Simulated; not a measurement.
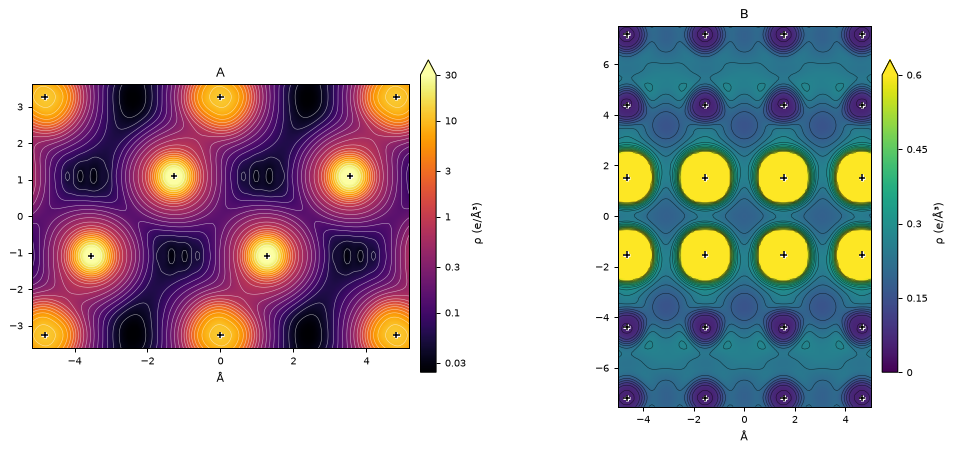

The valence pseudo-density of 2 systems, each on a plane through atoms (crosses mark nuclei in the plane).

The calculation used DFT r2SCAN, scalar-relativistic, plane waves, PAW.

System 1: Al$_{3}$Ru$_{2}$, the (100) plane of the conventional cell. Space group I4/mmm; a cell that goes back to a database of computed crystals (as listed there, or changed since), not necessarily the ambient phase; computed pressure about −4 GPa in this cell; computed without spin polarisation.

```
CELL_PARAMETERS angstrom
3.10156 0.00000 0.00000
0.00000 3.10156 0.00000
0.00000 0.00000 14.35958
ATOMIC_POSITIONS crystal
Al 0.00000 0.00000 0.00000
Al 0.50000 0.50000 0.50000
Al 0.50000 0.50000 0.30611
Al 0.00000 0.00000 0.80611
Al 0.00000 0.00000 0.19389
Al 0.50000 0.50000 0.69389
Ru 0.50000 0.50000 0.10599
Ru 0.00000 0.00000 0.60599
Ru 0.00000 0.00000 0.39401
Ru 0.50000 0.50000 0.89401
```

System 2: PtSe$_{2}$, the (110) plane of the conventional cell. Space group P-3m1.

```yaml
crystal:
  lattice:
    - [3.77170, 0.00000, 0.00000]
    - [-1.88585, 3.26639, 0.00000]
    - [0.00000, 0.00000, 4.82183]
  atoms:
    - { symbol: Pt, position: [0.00000, 0.00000, 0.00000] }
    - { symbol: Se, position: [0.33333, 0.66667, 0.26554] }
    - { symbol: Se, position: [0.66667, 0.33333, 0.73446] }
```

> Match each panel to its system.

Panel A is system 2, PtSe$_{2}$: the plane holds Pt and Se. Pt–Se (2.53 Å): the density is about 0.57 e/Å³ at the midpoint. Panel B is system 1, Al$_{3}$Ru$_{2}$: the plane holds Al and Ru.

Cost: of two timed runs behind this (r2SCAN single point; inputs of 3 to 5 atoms), the shorter took 4.2 min of wall time and the longer 11 min, on one thread of Intel Xeon at 2.5 GHz (Skylake/Cascade Lake). Launch command: `dft run input.yaml --threads 1 --pin off --max-ram 2560MiB --backend cpu --events-out ev --progress --plain --runs-dir out`. The hosts were shared, and the program was a development build.
